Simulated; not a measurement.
SnO₂

```
Sn O
1.0
     4.78737    0.00000    0.00000
     0.00000    4.78961    0.00000
     0.00000    0.00000    3.22852
Sn O
2 4
Direct
  0.00000 0.00000 0.00000
  0.50000 0.50000 0.50000
  0.69401 0.69365 0.00000
  0.19401 0.80635 0.50000
  0.80599 0.19365 0.50000
  0.30599 0.30635 0.00000
```

Space group P4₂/mnm (the run itself found Pnnm); a cell that goes back to a database of computed crystals (as listed there, or changed since), not necessarily the ambient phase.

These are results of an electronic-structure code, Kohn-Sham DFT of a periodic cell, PBE with D4, built-in PAW, not measurements.

Core electrons are frozen (PAW), and the valence fields are smoothed inside the atomic spheres.

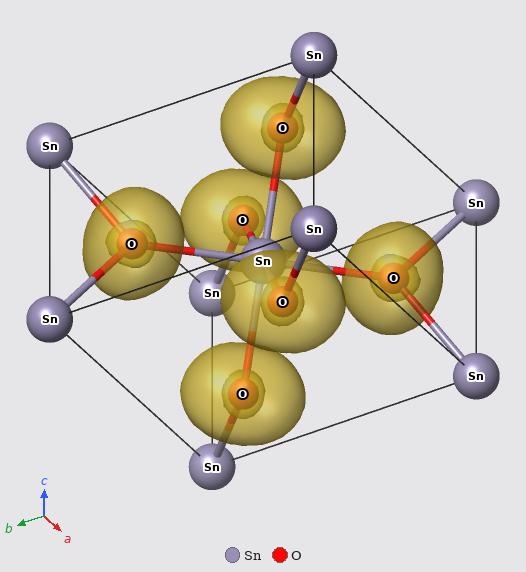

Figure 1. Isosurface of the electron localisation function at 0.7 (yellow), seen at an oblique angle. Core shells and regions of very low density are left out. Sticks mark near contacts.

### Where are the electrons localised?

The surface consists of four regions wrapped around O (the valence shell of each), counted in one cell of 6 atoms. Any copies at cell faces, edges or corners count once. Profiles from the grid: Sn–O (2.07 Å): the ELF peaks at about 0.80 in the valence shell of O, 0.6 Å from its nucleus, and is about 0.25 at the midpoint (no localised pair shows between them).

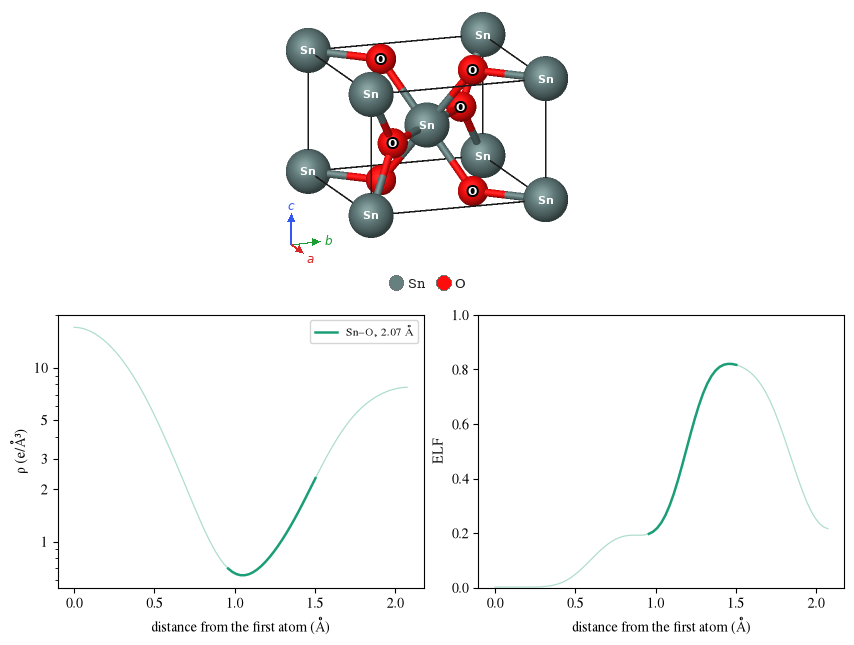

Figure 2. Valence charge density (pseudo) and ELF along straight lines between neighbouring atoms. Thin, pale parts lie inside the atomic spheres. The structure is drawn too.

### What can be read from the curves?

Sn–O (2.07 Å): the density is about 0.64 e/Å³ at the midpoint; the ELF peaks at about 0.80 in the valence shell of O, 0.6 Å from its nucleus, and is about 0.25 at the midpoint; no localised pair shows between them.

### Metal or insulator at this level of theory?

It is gapped, with a Kohn–Sham gap of 0.86 eV on the k-point mesh (the band edges may lie off the mesh, which would make the gap smaller).

The PBE+D4 cell relaxation behind this (6 atoms in its input) needed 57 s of wall time on 2 threads of Intel Xeon at 2.7 GHz, with a peak memory of 0.5 GiB. The command was `dft run input.yaml --threads 2 --pin off --max-ram 5632MiB --backend cpu --events-out ev --progress --plain --runs-dir out`. The host was shared with other jobs. The program was a development build.
